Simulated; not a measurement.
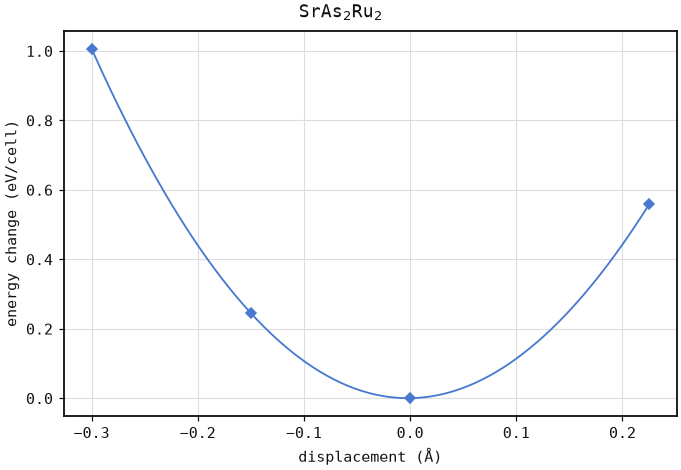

Plotted: energy change against displacement for SrAs₂Ru₂, space group I4/mmm (No. 139).

The given structure:
```
CELL_PARAMETERS angstrom
-2.08321 2.08321 5.47814
2.08321 -2.08321 5.47814
2.08321 2.08321 -5.47814
ATOMIC_POSITIONS crystal
Sr 0.00000 0.00000 0.00000
As 0.63931 0.63931 0.00000
As 0.36069 0.36069 0.00000
Ru 0.25000 0.75000 0.50000
Ru 0.75000 0.25000 0.50000
```

Calculation: all atoms of one element of a crystal moved along a line, all else fixed, by plane-wave density functional theory with PAW datasets, free energies less that of the undisturbed cell, pressure positive in compression; scalar-relativistic. Level: PBEsol, no spin polarisation.

- wave cutoff: 420 eV
- k mesh: 16×16×16
- occupations: Gaussian
- smearing width: 0.15 eV
- k shift: (0, 0, 0) (mesh steps)
- start: relaxed
- moved element: As
- direction: (0.7071, 0.7071, 0) (Cartesian unit vector)

From this curve and the settings, what does the calculation give for the force along the direction (sum over moved atoms) and pressure at the same points?

The force along the direction (sum over moved atoms) falls from 6.9 eV/Å at displacement −0.300 Å to −5.1 eV/Å at 0.225 Å, and changes sign near 0.00 Å. The pressure goes from 5.705 GPa at displacement −0.300 Å to 3.220 GPa at 0.225 Å, not monotonically, with a low of 0.016 GPa at 0.000 Å.

| displacement (Å) | force along the direction (sum over moved atoms) (eV/Å) | pressure (GPa) |
| --- | --- | --- |
| −0.300 | 6.9 | 5.705 |
| −0.150 | 3.3 | 1.438 |
| 0.000 | 0.0 | 0.016 |
| 0.225 | −5.1 | 3.220 |

Cost: 4 of the runs behind this (PBEsol single point; inputs of 5 atoms) needed 56 s to 2.9 min of wall time each, on one thread of Intel Xeon 6975P-C (Granite Rapids). Launch command: `dft run input.yaml --threads 1 --pin off --max-ram 2560MiB --backend cpu --events-out ev --progress --plain --runs-dir out`. The hosts were shared, and the program was a development build.
